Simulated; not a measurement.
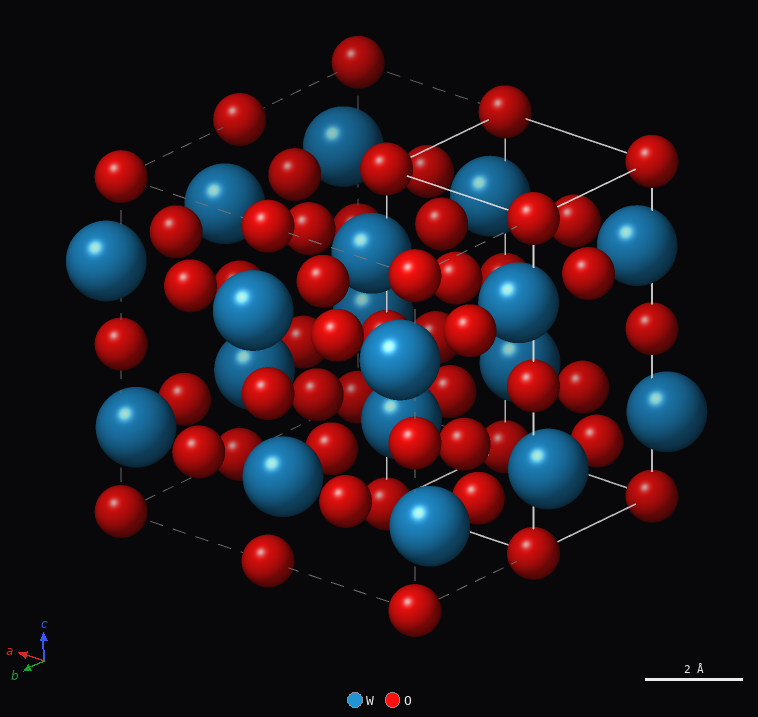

We look at a spheres-only model of the crystal from a general direction. One conventional unit cell is drawn solid; the view covers 2×2×1 cells.

WO₃, space group P-1 (No. 2), a = 3.90 Å, b = 3.90 Å, c = 7.53 Å, α = 89.99°, β = 88.85°, γ = 89.72°.

Electronic-structure method: unnamed code, DFT PBE+U, scalar-relativistic, plane waves, PAW. Parameters: plane-wave cutoff 420 eV, k-points about 0.21 Å⁻¹ apart, Gaussian smearing of 0.02 eV, U_eff = 6.20 eV on W d, no spin polarisation.

> What does the calculation say: metal or gapped?

A semiconductor at this level, with a gap of 1.79 eV on the k-mesh (the true edges may lie between mesh points, so the gap can be somewhat smaller).

The cell started as a structure listed in the Materials Project. Later steps of the study changed the cell or its atoms. The atoms were relaxed in a fixed cell with DFT PBE+U, scalar-relativistic, plane waves, PAW.

Timing: the PBE+U relaxation behind this (8 atoms in its input) needed 69 s of wall time on 2 threads of AMD EPYC 7R43 (Zen 3), with a peak memory of 1.1 GiB. The host was shared with other jobs. The program was a development build.
